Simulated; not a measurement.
```xyz
5
Lattice="3.7189 0.0000 0.0000 0.0000 3.7189 0.0000 0.0000 0.0000 4.0391" Properties=species:S:1:pos:R:3 pbc="T T T"
Sr    0.0000    0.0000    0.0000
Ti    1.8595    1.8595    2.0195
O     1.8595    0.0000    2.0195
O     1.8595    1.8595    0.0000
O     0.0000    1.8595    2.0195
```

Space group P4/mmm; a cell that goes back to a database of computed crystals (as listed there, or changed since), not necessarily the ambient phase; started from the database structure prototype, which need not be the ambient phase; changed on purpose from its base cell (epitaxial xy strain -4.8%); computed pressure about 15 GPa in this cell; computed without spin polarisation.

Theory: DFT, HSE06, plane waves, PAW.

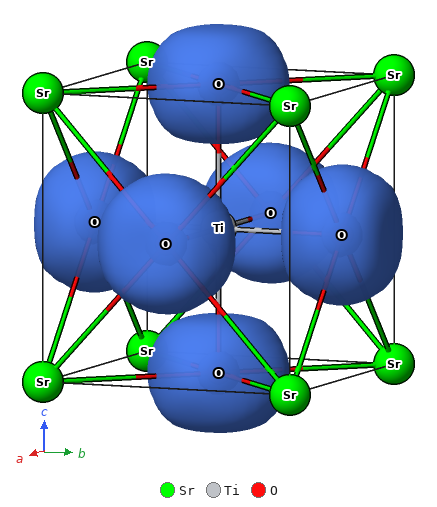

SrTiO₃. Isosurface of the electron localisation function at 0.6 (blue), seen slightly off an axis. Core shells and regions of very low density are left out. Sticks mark near contacts.

Core electrons are frozen (PAW), and the valence fields are smoothed inside the atomic spheres.

**Describe the localisation domains.**

The ELF exceeds this value in three regions wrapped around O (the valence shell of each), counted in one cell of 5 atoms. Any copies at cell faces, edges or corners count once. Profiles from the grid: Ti–O (1.86 Å): the ELF peaks at about 0.85 in the valence shell of O, 0.6 Å from its nucleus, and is about 0.25 at the midpoint: no shared electron pair shows on this line. Sr–O (2.63 Å): the ELF is about 0.05 at the midpoint (a largely ionic contact).

**Does the calculation make it a metal, or give it a gap?**

It is gapped, with a Kohn–Sham gap of 3.3 eV on the k-point mesh, an upper bound to the gap of this method.

The HSE06 single point behind this (5 atoms in its input) took 23 s of wall time on 4 threads of Arm Neoverse V1, with a peak memory of 1 GiB. Command: `dft run input.yaml --threads 4 --pin off --max-ram 5529MiB --backend cpu --events-out ev --progress --plain --runs-dir out`. The host was shared, so the time is rough. The program was a development build.
